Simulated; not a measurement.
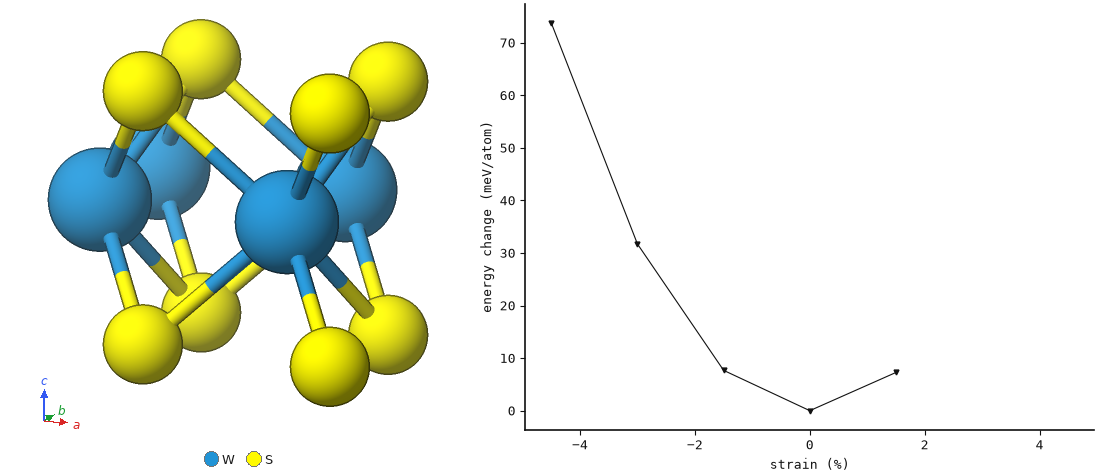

The figure shows the energy change against strain for WS₂, space group P-6m2 (No. 187). The slab (repeated in the plane, vacuum cut away) is drawn beside the plot.

Cell as given: a = 3.146 Å, b = 3.146 Å, c = 16.953 Å, α = 90.00°, β = 90.00°, γ = 120.00°; 3 atoms.

How it was computed, with an electronic-structure code: energy, stress and cell of a relaxed crystal along a series of strains, atoms and what the cell freedom names relaxed within the symmetry; plane waves with PAW datasets, Γ-centred k mesh; energies extrapolated to zero smearing. Level: PBEsol, no spin polarisation.

- wave cutoff: 420 eV
- k mesh: 12×12×2
- occupations: Gaussian
- smearing width: 0.02 eV
- strain kind: biaxial in the ab plane
- cell freedom: length and tilt of c free

The points at strain 3.0 % and 4.5 % are left out of the plot. What values does the calculation give there?

```json
{"strain (%)": "3.0", "energy change (meV/atom)": "28.19"}
{"strain (%)": "4.5", "energy change (meV/atom)": "61.63"}
```

Caveats: xc potential rough in thin density.

Wall time of the runs with 3 atoms in the input: PBEsol single point, 6.7 s; PBEsol cell relaxation (6 runs), 30 to 48 s each. They ran on one thread of Intel Xeon Platinum 8488C (Sapphire Rapids). This isn't a like-for-like benchmark. The hosts were shared, and the program was a development build.
